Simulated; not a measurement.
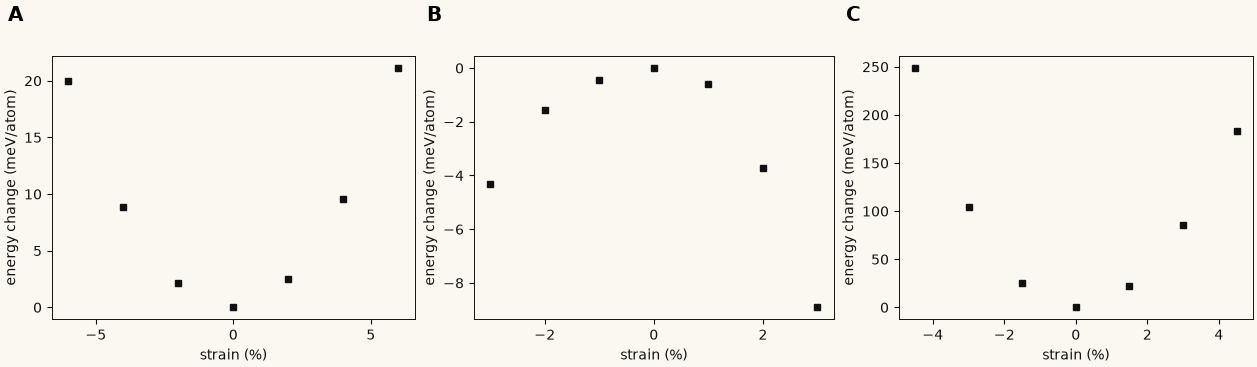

Each panel shows the energy change against strain for one of these solids: CdTe, P6_3mc (No. 186), 34.2 Å³/atom, strain kind uniaxial c; TaN, Fm-3m (No. 225), 10.5 Å³/atom, strain kind isotropic; Ti, Im-3m (No. 229), 16.5 Å³/atom, strain kind biaxial ab.

Calculation: energy, stress and cell of a relaxed crystal along a series of strains, atoms and what the cell freedom names relaxed within the symmetry; stress is positive in compression; plane waves with PAW datasets, Γ-centred k mesh; energies extrapolated to zero smearing. Level: PBEsol, no spin polarisation.

**Which panel belongs to which solid?**

A is CdTe (energy change from 0.00 meV/atom to 21.12 meV/atom); B is Ti (energy change from −8.91 meV/atom to 0.00 meV/atom); C is TaN (energy change from 0 meV/atom to 249 meV/atom).

For CdTe, limits of the calculation: a crossing between the sampled k points may be missed; coarse k mesh.

For TaN, limits of the calculation: far from the equilibrium volume; given cell holds a small stress on this mesh.

For Ti, limits of the calculation: given cell is unstable to this strain.

Wall time of the runs with 2 to 4 atoms in the input: PBEsol single point (9 runs), 2.3 to 12 s each; PBEsol cell relaxation (12 runs), 21 to 51 s each. They ran on one thread of various AMD EPYC, Arm Neoverse and Intel Xeon processors. The times give a sense of scale, and aren't a controlled comparison. The hosts were shared, so the times are rough. The program was a development build.
